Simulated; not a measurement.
# Ti3AlC (Pm-3m): settings compared

The runs below take Ti3AlC through relaxation of cell and atoms, with LDA, PBE.

Everything below comes from runs of the program. Logs are shortened: lines on timing, memory, paths and dates and some standing lists are left out, and cuts for length are marked.

### 1 The crystal as given

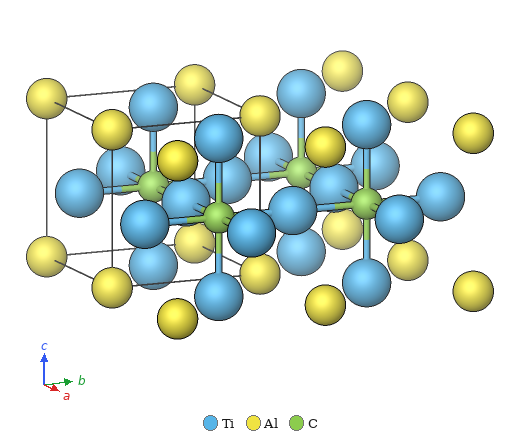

The structure, seen slightly off an axis (titanium blue, aluminium yellow, carbon green).

The cell comes from a database or a generator and needn't be the stable form of this composition.

### 2 Relaxation of cell and atoms, LDA

input.yaml

```yaml
crystal:
  lattice:
    - [4.16993733, 0.0, 0.0]
    - [0.0, 4.16993733, 0.0]
    - [0.0, 0.0, 4.16993733]
  atoms:
    - { symbol: Ti, position: [0.0, 0.5, 0.5] }
    - { symbol: Ti, position: [0.5, 0.0, 0.5] }
    - { symbol: Ti, position: [0.5, 0.5, 0.0] }
    - { symbol: Al, position: [0.0, 0.0, 0.0] }
    - { symbol: C, position: [0.5, 0.5, 0.5] }
hamiltonian:
  xc: lda
  pseudopotentials: { kind: paw }
kpoints:
  mp_grid: { grid: [5, 5, 5] }
scf:
  occupations: { method: fermi_dirac, width: 0.05 }
output:
  forces: true
  stress: true
  eigenvalues: true
relax:
  f_tol: 0.01
  max_steps: 40
  cell: { stress_tol: 0.05 }
```

Potentials or basis: built-in PAW.

On the command line:

```
$ dft run input.yaml --threads 2 --pin off --max-ram 5632MiB --backend cpu --events-out ev --progress --plain --runs-dir out
```

The log of the run:

```text
Warning: RAYON_NUM_THREADS=2 ignored (pool sized by the plan → 2); use --threads N
Engine: dft, aarch64-unknown-linux-gnu
Pseudopotentials: kind: paw
Pseudopotential: Ti, paw, valence charge 12, recommended cutoff 420 eV (normal), Ti.paw
Pseudopotential: Al, paw, valence charge 3, recommended cutoff 420 eV (normal), Al.paw
Pseudopotential: C, paw, valence charge 4, recommended cutoff 420 eV (normal), C.paw
Functional definition: SPW92
  exchange = slater_x
  correlation = pw_c
Crystal: 5 atoms, lattice volume = 72.508 Å³
Basis set: ecut = 420 eV, 1365 PW (Γ)
Bands: 27, of which v1, the nominal top of the filled ones, is band 22 counted from 1 (21 counted from 0)
Symmetry: 48 space group operations
Space group: Pm-3m (ITA 221), of the structure as read, at distance tolerance 4.2e-5 Å
k-points: 10 of 125
Non-local potential: Ti, projectors of the file, l = 0: 3, l = 1: 2, l = 2: 3, l = 3: 1
Non-local potential: Al, projectors of the file, l = 0: 2, l = 1: 2, l = 2: 1
Non-local potential: C, projectors of the file, l = 0: 2, l = 1: 2, l = 2: 1
PAW form: soft (Blöchl's): semilocal exchange-correlation on the pseudo side does not see the compensation charge
PAW frozen core: Ti, regenerated for the run's functional, and the local potential with it (the file was generated under x = pbe(κ = 0.804, μ = 0.2195149727645171), c = pbe(β = 0.06672455060314922))
PAW frozen core: Al, regenerated for the run's functional, and the local potential with it (the file was generated under x = pbe(κ = 0.804, μ = 0.2195149727645171), c = pbe(β = 0.06672455060314922))
PAW frozen core: C, regenerated for the run's functional, and the local potential with it (the file was generated under x = pbe(κ = 0.804, μ = 0.2195149727645171), c = pbe(β = 0.06672455060314922))
PAW one-centre angular grid: Ti, 590 points (default); XC on 64 Gauss nodes
PAW one-centre angular grid: Al, 110 points (default); XC on 64 Gauss nodes
PAW one-centre angular grid: C, 110 points (default); XC on 64 Gauss nodes
Initial density: superposition of atomic densities (neutral atoms: chi_scale 0, normalization atom), corrected by the library's trained network
Initial wavefunctions: pseudopotential atomic-orbital guess
Functional: x = slater, c = lda
SCF iter   1: F=—  HF=-8109.969725 eV  |F-HF|=—  |Δ(HF+E_count)|=         —  Δρ=9.05e-3  dr2=8.47e-2  ethr=1.77e-3  ⟨swp⟩=5.1  Hψ=1129  notcnv=0
preconditioner: auto → Resta (q_TF=auto, 2.501 Å⁻¹)  ε∞=18.3  [insulator: Δε(μ)=0.174 eV  Ē_g=4.565 eV  σ=0.050 eV  W_gap=0.61  n_scr=18 (ndim 8)  ℏωp=19.0 eV  f_vac=0.000  D(μ)=3.65/eV (n_scr^D=32)  ε∞_Penn≈18.3]
SCF iter   2: F=—  HF=-8109.952854 eV  |F-HF|=—  |Δ(HF+E_count)|=   1.69e-2  Δρ=3.81e-3  dr2=9.03e-3  ethr=1.97e-4  ⟨swp⟩=2.0  Hψ=496  notcnv=0
SCF iter   3: F=—  HF=-8109.951091 eV  |F-HF|=—  |Δ(HF+E_count)|=   1.76e-3  Δρ=1.29e-3  dr2=7.90e-4  ethr=2.10e-5  ⟨swp⟩=2.0  Hψ=414  notcnv=0
SCF iter   4: F=—  HF=-8109.950973 eV  |F-HF|=—  |Δ(HF+E_count)|=   1.18e-4  Δρ=3.28e-4  dr2=4.48e-5  ethr=1.84e-6  ⟨swp⟩=2.0  Hψ=304  notcnv=0
SCF iter   5: F=—  HF=-8109.950955 eV  |F-HF|=—  |Δ(HF+E_count)|=   1.73e-5  Δρ=5.56e-5  dr2=1.78e-6  ethr=1.04e-7  ⟨swp⟩=2.7  Hψ=435  notcnv=0
SCF iter   6: F=-8109.950955 eV  HF=-8109.950955 eV  |F-HF|=4.13e-8  |Δ(HF+E_count)|=   3.23e-7  Δρ=7.41e-6  dr2=6.09e-8  ethr=2.33e-10  ⟨swp⟩=3.0  Hψ=966  notcnv=0
SCF 1 converged in 6 iterations: F = -8109.950955 eV  dr2 = 6.09e-8
relax step   1: F+E_penalty+E_count = -8109.95095511 eV  Δ(F+E_penalty+E_count) = +0.000e0 eV  max|allowed force component| = 3.583e-29 eV/Å  Δτ_max = 0.0000 Å  P = -7.277 GPa  Ω = 72.508 Å³  (6 SCF iters, dr2 threshold 1.00e-7 eV, accepted)
Crystal: 5 atoms, lattice volume = 68.651 Å³
Basis set: ecut = 420 eV, 1357 PW (Γ)
Initial density: handed on by an earlier stage of this run
Initial wavefunctions: those handed on with the density
[... 55 lines left out ...]
iter 4 did not close the SCF: its close was put off for the readings that it lacked (scf_convergence_deferred on its scf_iter line)
SCF iter   4: F=-8110.028647 eV  HF=-8110.028647 eV  |F-HF|=2.32e-9  |Δ(HF+E_count)|=   7.65e-9  Δρ=1.77e-6  dr2=3.04e-9  ethr=6.35e-11  ⟨swp⟩=2.0  Hψ=345  notcnv=0
iter 5 did not close the SCF: its close was put off for the readings that it lacked (scf_convergence_deferred on its scf_iter line)
SCF iter   5: F=-8110.028647 eV  HF=-8110.028647 eV  |F-HF|=3.46e-11  |Δ(HF+E_count)|=   1.11e-9  Δρ=3.67e-7  dr2=7.55e-11  ethr=7.07e-12  ⟨swp⟩=2.0  Hψ=366  notcnv=0
SCF iter   6: F=-8110.028647 eV  HF=-8110.028647 eV  |F-HF|=2.73e-12  |Δ(HF+E_count)|=  9.09e-12  Δρ=4.27e-8  dr2=9.09e-13  ethr=1.00e-12  ⟨swp⟩=2.0  Hψ=705  notcnv=0
SCF 6 converged in 6 iterations: F = -8110.028647 eV  dr2 = 9.09e-13
relax step   6: F+E_penalty+E_count = -8110.02864737 eV  Δ(F+E_penalty+E_count) = -1.971e-5 eV  max|allowed force component| = 3.510e-29 eV/Å  Δτ_max = 0.0000 Å  P = +0.000 GPa  Ω = 69.218 Å³  energy of the carried Pulay correction = +1.650e-5 eV  (6 SCF iters, dr2 threshold 6.41e-9 eV, accepted)
iter 1 solved again at ethr=9.81e-9 eV; its pass at ethr=3.10e-3 eV (dr2=4.22e-6 eV) is discarded
SCF iter   1: F=—  HF=-8110.028595 eV  |F-HF|=—  |Δ(HF+E_count)|=         —  Δρ=2.39e-6  dr2=6.76e-10  ethr=9.81e-9  ⟨swp⟩=3.0  Hψ=1841  notcnv=0
SCF iter   2: F=—  HF=-8110.028595 eV  |F-HF|=—  |Δ(HF+E_count)|=  9.44e-10  Δρ=1.25e-6  dr2=1.92e-10  ethr=1.57e-12  ⟨swp⟩=2.4  Hψ=508  notcnv=0
iter 3 did not close the SCF: its close was put off for the readings that it lacked (scf_convergence_deferred on its scf_iter line)
SCF iter   3: F=-8110.028595 eV  HF=-8110.028595 eV  |F-HF|=1.55e-11  |Δ(HF+E_count)|=  1.64e-10  Δρ=2.50e-7  dr2=1.94e-11  ethr=1.00e-12  ⟨swp⟩=2.0  Hψ=341  notcnv=0
iter 4 did not close the SCF: its close was put off for the readings that it lacked (scf_convergence_deferred on its scf_iter line)
SCF iter   4: F=-8110.028595 eV  HF=-8110.028595 eV  |F-HF|=9.09e-13  |Δ(HF+E_count)|=  9.09e-13  Δρ=6.92e-8  dr2=6.20e-13  ethr=1.00e-12  ⟨swp⟩=1.0  Hψ=270  notcnv=0
iter 5 did not close the SCF: its close was put off for the readings that it lacked (scf_convergence_deferred on its scf_iter line)
SCF iter   5: F=-8110.028595 eV  HF=-8110.028595 eV  |F-HF|=9.09e-13  |Δ(HF+E_count)|=  9.09e-13  Δρ=1.26e-8  dr2=1.02e-13  ethr=1.00e-12  ⟨swp⟩=1.0  Hψ=270  notcnv=0
iter 6 did not close the SCF: its close was put off for the readings that it lacked (scf_convergence_deferred on its scf_iter line)
SCF iter   6: F=-8110.028595 eV  HF=-8110.028595 eV  |F-HF|=9.09e-13  |Δ(HF+E_count)|=    0.00e0  Δρ=5.37e-9  dr2=2.11e-14  ethr=1.00e-12  ⟨swp⟩=1.0  Hψ=270  notcnv=0
SCF iter   7: F=-8110.028595 eV  HF=-8110.028595 eV  |F-HF|=0.00e0  |Δ(HF+E_count)|=  9.09e-13  Δρ=8.16e-10  dr2=4.11e-16  ethr=1.00e-12  ⟨swp⟩=1.4  Hψ=590  notcnv=0
SCF 7 converged in 7 iterations: F = -8110.028595 eV  dr2 = 4.11e-16
relax step   7: F+E_penalty+E_count = -8110.02859548 eV  Δ(F+E_penalty+E_count) = +5.189e-5 eV  max|allowed force component| = 3.282e-29 eV/Å  Δτ_max = 0.0000 Å  P = -0.000 GPa  Ω = 69.218 Å³  stress off target by 1.75e-4 GPa  SCF on the basis re-selected at this cell (its energy is not comparable with the rows above)  (7 SCF iters)
basis re-selected at this cell: Δ(F+E_penalty+E_count) = +5.189e-5 eV, ΔP = -0.000 GPa vs the last step (what re-selecting the basis moved, of the pressure what is left beyond the Pulay correction that the steps carried, after the strain that the cell walked since its last selection, with what the two solves' SCF thresholds leave and, on support functions, any second-order correction that the steps lacked; it is no measure of the basis error at this ecutwfc). This SCF's stress stands 1.75e-4 GPa from its target on what of the cell is left free (relax.cell.stress_tol is 5.00e-2 GPa) and its largest allowed force component is 3.28e-29 eV/Å (relax.f_tol is 1.00e-2 eV/Å): within both
SCF converged after 7 iterations
Free energy (F): -8110.028595 eV
Harris-Foulkes:  -8110.028595 eV  (|F-HF|=0.00e0)
Internal energy: -8110.000542 eV  (E = F + TS)
E sigma→0 (E₀):  -8110.014569 eV
Entropy (-TS):   -0.028054 eV (-5.611 meV/atom)
Fermi energy:    12.786286 eV
--- Per-component energies (eV) ---
  E_band       = -448.166986
  E_kinetic    = 937.277856
  E_local      = -3025.198447  (includes V_loc(G=0)·N_el)
  E_nonlocal   = 73.125973
  E_hartree    = 1275.673840
  E_xc         = -381.037412
  E_vxc        = -458.790374  (∫ρ·V_xc dr)
  E_paw        = -3531.832657  (= ΣΔE_a)
  E_vpaw       = -525.929948  (= ΣTr[D̂ρ^β])
  E_aug_tail   = 0.000273  (compensation charges beyond the density's cutoff)
  E_ewald      = -3459.106368
  E_core_change = 1.096400  (= ΣΔE_core)
  E_smearing   = -0.028054  (= −TS)
  E_closure    = 0.000000  (closes the sum)
  Σ components = -8110.028595   (vs F -8110.028595, Δ=0.00e0)
--- Forces (eV/Å), atoms counted from 1 ---
  atom   1  Ti    -0.00000000     0.00000000    -0.00000000
  atom   2  Ti     0.00000000    -0.00000000     0.00000000
  atom   3  Ti     0.00000000     0.00000000    -0.00000000
  atom   4  Al    -0.00000000     0.00000000    -0.00000000
  atom   5  C      0.00000000    -0.00000000     0.00000000
  max |Σ_I F_I| component: 2.52e-29 eV/Å
--- Stress (GPa, compression-positive) ---
       -0.000175       0.000000      -0.000000
        0.000000      -0.000175       0.000000
       -0.000000       0.000000      -0.000175
  P = ⅓ Tr σ = -0.0002 GPa (-0.002 kbar)
--- Band table (eV; the first three rows and the last of 10) ---
  k-point 0: bands = ["-43.4920", "-43.3502", "-43.3502", "-20.2964", "-20.2964", "-20.2964", "-19.9707", "-19.9707", "-19.9707", "-19.7883", "-19.7883", "-19.7883", "0.9156", "5.6964", "10.8703", "10.8703", "10.9507", "10.9507", "10.9507", "11.1304", "11.1304", "11.1304", "14.1940", "14.1940", "14.1940", "14.9957", "14.9957"]
  k-point 1: bands = ["-43.4801", "-43.3621", "-43.3500", "-20.2692", "-20.2692", "-20.2538", "-19.9801", "-19.9801", "-19.9741", "-19.8427", "-19.8069", "-19.8069", "1.1940", "5.9521", "9.6652", "10.5375", "10.5375", "10.9272", "11.2161", "11.2715", "11.2902", "11.2902", "13.7164", "13.9665", "14.1080", "14.1080", "15.0072"]
  k-point 2: bands = ["-43.4525", "-43.3899", "-43.3498", "-20.2132", "-20.2132", "-20.1373", "-20.0081", "-20.0081", "-19.9797", "-19.9781", "-19.8364", "-19.8364", "1.7388", "6.3424", "8.7601", "9.6767", "10.1995", "10.1995", "11.2118", "11.2118", "11.5602", "11.9863", "13.4369", "13.5413", "14.2681", "14.2681", "14.7846"]
  k-point 9: bands = ["-43.4059", "-43.3923", "-43.3923", "-20.5207", "-20.2141", "-20.2094", "-20.2094", "-19.8438", "-19.8438", "-19.8285", "-19.7823", "-19.7823", "3.4545", "7.4077", "7.5745", "7.5745", "7.7849", "10.8325", "11.1467", "11.1467", "12.9942", "12.9942", "13.1882", "13.1882", "13.2039", "13.4227", "14.7261"]
--- Relaxed structure (5 steps of the walk, 5 accepted, 2 SCFs on fresh bases) ---
  F+E_penalty+E_count = -8110.02859548 eV   max|allowed force component| = 3.282e-29 eV/Å   (the final SCF, on the basis selected at the relaxed cell)
  cell:  # Å, volume = 69.2180 Å³
    - [4.105881587538954, -2.2669800387058087e-34, -5.76775894803469e-34]
    - [-2.2669800387058087e-34, 4.105881587538954, 0.0]
    - [-3.841829003647455e-34, 0.0, 4.105881587538954]
  atoms:
    - { symbol: Ti, position: [3.0790709659505124e-36, 0.49999999999999994, 0.49999999999999994] }
    - { symbol: Ti, position: [0.49999999999999994, -3.848838707529095e-37, 0.49999999999999994] }
    - { symbol: Ti, position: [0.49999999999999994, 0.49999999999999994, -5.773258061125285e-37] }
    - { symbol: Al, position: [1.4625587088156417e-35, 5.388374190407087e-36, -1.0584306445418824e-36] }
    - { symbol: C, position: [0.49999999999999994, 0.49999999999999994, 0.49999999999999994] }
```

Run time: 6 s. Hardware: 2 threads of Arm Neoverse V1, shared host; peak memory 0.33 GiB.

What came out:

```
Free energy                : -8110.0286 eV
Relaxed volume             : 13.84 Å³/atom
Relaxed cell               : a = 4.106 Å, b = 4.106 Å, c = 4.106 Å, α = 90.00°, β = 90.00°, γ = 90.00°
Space group after relaxing : Pm-3m (No. 221)
Energy gained by relaxing  : 15.5 meV/atom
Ionic steps                : 7
Pressure after relaxing    : 0.0 GPa
Band gap on the k mesh     : none (metal or under the smearing width)
```

The path:
| step | energy change (eV) | largest force (eV/Å) | volume (Å³) |
| --- | --- | --- | --- |
| 1 | 0.0000 | 0.0000 | 72.51 |
| 2 | -0.0775 | 0.0000 | 68.65 |
| 3 | -0.0797 | 0.0000 | 69.28 |
| 4 | -0.0797 | 0.0000 | 69.24 |
| 5 | -0.0777 | 0.0000 | 69.24 |
| 6 | -0.0777 | 0.0000 | 69.22 |
| 7 | -0.0776 | 0.0000 | 69.22 |

Final structure:
```
Ti Al C
1.0
     4.10588    0.00000    0.00000
     0.00000    4.10588    0.00000
     0.00000    0.00000    4.10588
Ti Al C
3 1 1
Cartesian
  0.0000 2.0529 2.0529
  2.0529 0.0000 2.0529
  2.0529 2.0529 0.0000
  0.0000 0.0000 0.0000
  2.0529 2.0529 2.0529
```

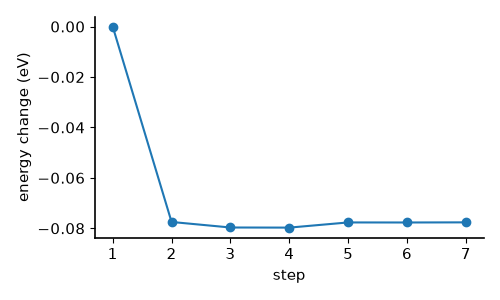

Energy along the run.

Caveat: the plane-wave basis is chosen anew once the cell has moved, so the energies of steps on either side of that aren't comparable. LDA usually gives volumes a few per cent too small.

### 3 Relaxation of cell and atoms, PBE

input.yaml, as its differences from that of step 2:

```diff
@@ -12,3 +12,3 @@
 hamiltonian:
-  xc: lda
+  xc: pbe
   pseudopotentials: { kind: paw }
```

Potentials or basis: built-in PAW.

On the command line:

```
$ dft run input.yaml --threads 2 --pin off --max-ram 5632MiB --backend cpu --events-out ev --progress --plain --runs-dir out
```

It took 3.6 s on 2 threads of Arm Neoverse V1, shared host; peak memory 0.34 GiB.

It converged, with:

```
Free energy                : -8290.4773 eV
Relaxed volume             : 14.60 Å³/atom
Relaxed cell               : a = 4.179 Å, b = 4.179 Å, c = 4.179 Å, α = 90.00°, β = 90.00°, γ = 90.00°
Space group after relaxing : Pm-3m (No. 221)
Energy gained by relaxing  : 0.3 meV/atom
Ionic steps                : 4
Pressure after relaxing    : 0.0 GPa
Band gap on the k mesh     : none (metal or under the smearing width)
```

The path:
| step | energy change (eV) | largest force (eV/Å) | volume (Å³) |
| --- | --- | --- | --- |
| 1 | 0.0000 | 0.0000 | 72.51 |
| 2 | -0.0012 | 0.0000 | 73.06 |
| 3 | -0.0012 | 0.0000 | 72.99 |
| 4 | -0.0015 | 0.0000 | 72.99 |

Final structure:
```
CELL_PARAMETERS angstrom
4.17914 0.00000 0.00000
0.00000 4.17914 0.00000
0.00000 0.00000 4.17914
ATOMIC_POSITIONS crystal
Ti 0.00000 0.50000 0.50000
Ti 0.50000 0.00000 0.50000
Ti 0.50000 0.50000 0.00000
Al 0.00000 0.00000 0.00000
C 0.50000 0.50000 0.50000
```

Levels at points of the mesh, in eV from the Fermi level:
| k point | band 20 | band 21 | band 22 | band 23 | band 24 | band 25 |
| --- | --- | --- | --- | --- | --- | --- |
| (0.00, 0.00, 0.00) | -1.53 | -1.53 | -1.53 | 1.32 | 1.32 | 1.32 |

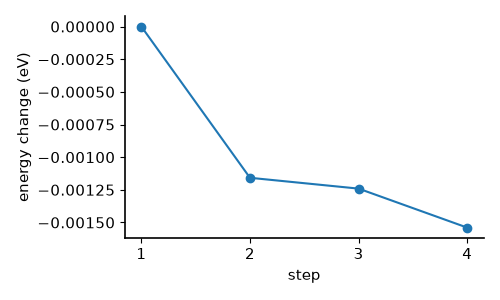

Energy along the run.

Caveat: the plane-wave basis is chosen anew once the cell has moved, so the energies of steps on either side of that aren't comparable.
